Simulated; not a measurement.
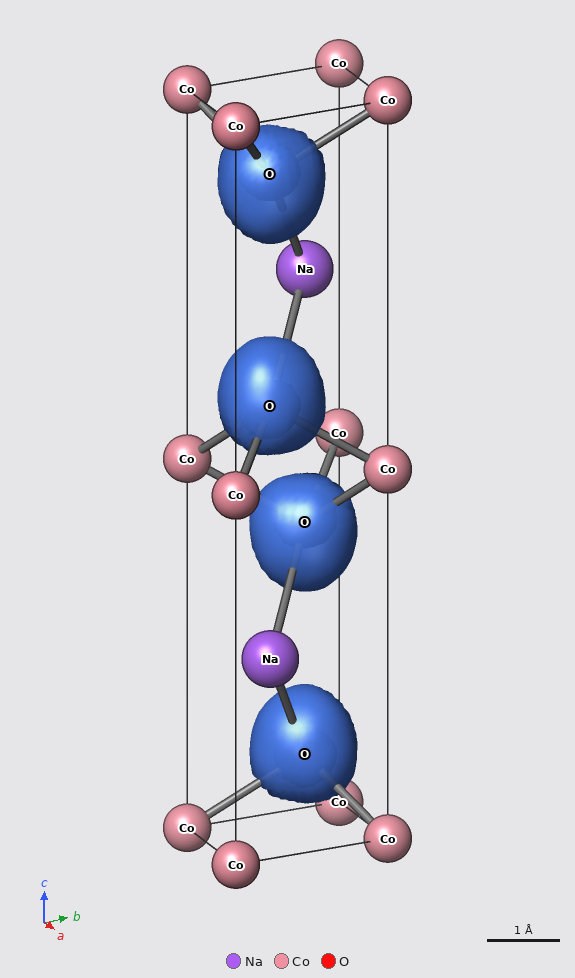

The picture shows: NaCoO2. Isosurface of the ELF at 0.75 (blue), seen slightly off an axis. Only the valence region is drawn (cores and ρ < 0.01 e/Å³ removed). Sticks mark near contacts.

Space group P6₃/mmc; a cell that goes back to a database of computed crystals (as listed there, or changed since), not necessarily the ambient phase; started from the database_194 prototype, which need not be the ambient phase; computed without spin polarisation.

Theory: DFT PBE, scalar-relativistic, plane waves, PAW.

In a PAW calculation such maps are meaningful between the atoms, not at the nuclei.

Describe the localisation domains.

Answer. The ELF exceeds this value in four regions wrapped around O (the valence shell of each), counted in one cell of 8 atoms. Any copies at cell faces, edges or corners count once. Along the contacts the grid gives the following. Co–O (1.95 Å): the ELF peaks at about 0.85 in the valence shell of O, 0.7 Å from its nucleus, and is about 0.25 at the midpoint: no shared electron pair shows on this line. Na–O (2.35 Å): the ELF peaks at about 0.85 in the valence shell of O, 0.6 Å from its nucleus, and is about 0.10 at the midpoint; a largely ionic contact.

The PBE cell relaxation behind this (8 atoms in its input) took 29 s (wall time) on one thread of Arm Neoverse V1, with a peak memory of 0.44 GiB. The command was `dft run input.yaml --threads 1 --pin off --max-ram 2560MiB --backend cpu --events-out ev --progress --plain --runs-dir out`. The host was shared, so the time is rough. The program was a development build.
